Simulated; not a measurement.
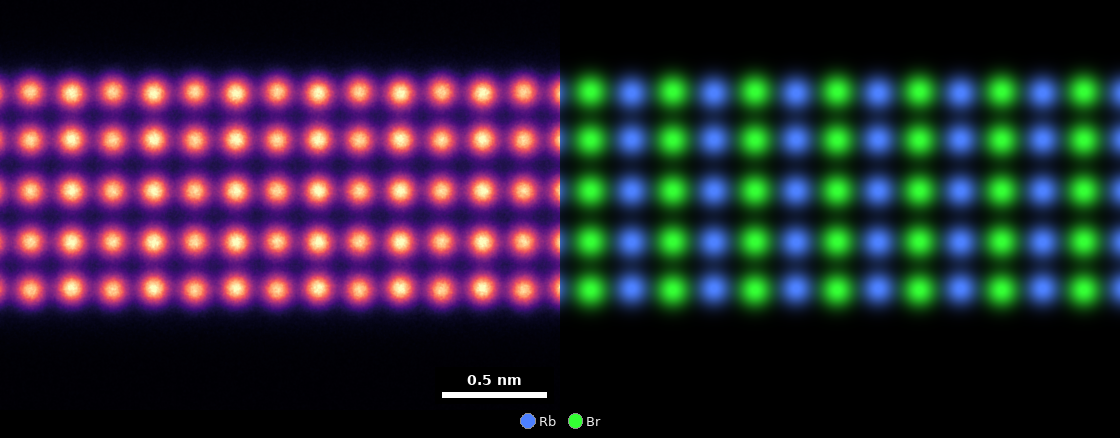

Cross-section of a slab, seen along a direction in its plane, the normal pointing up. Simulation: incoherent imaging, intensity Z^1.7 per atom, probe width 1.20 Å, thin sample. The probe carries 25 % of its weight in a tail 2.5 times as wide. Shot noise was added. Atomic positions: the end point of a relaxation in a fixed cell with the program, DFT PBEsol, scalar-relativistic, plane waves, PAW. The right panel is a simulated map of the elements in the same area (atoms counted along the beam, one colour per element).

How many atomic planes does the slab have, and what do they hold from top to bottom?

Answer. 5 planes (atoms within 0.35 Å in height count as one plane):

```json
{"plane": "1", "content": "RbBr", "depth below the top plane (Å)": "0.0"}
{"plane": "2", "content": "RbBr", "depth below the top plane (Å)": "2.3"}
{"plane": "3", "content": "RbBr", "depth below the top plane (Å)": "4.7"}
{"plane": "4", "content": "RbBr", "depth below the top plane (Å)": "7.2"}
{"plane": "5", "content": "RbBr", "depth below the top plane (Å)": "9.5"}
```

How thick is it, and how does it end on either side?

Answer. The outermost planes are 9.5 Å apart. The upper face ends in RbBr and the lower in RbBr, so the sequence of planes is the same from both sides.

The model is a (110) slab of RbBr (Fm-3m).

Run time: the PBEsol relaxation behind this (10 atoms in its input) needed 2.3 min (wall time) on one thread (processor not recorded). The program was a development build.
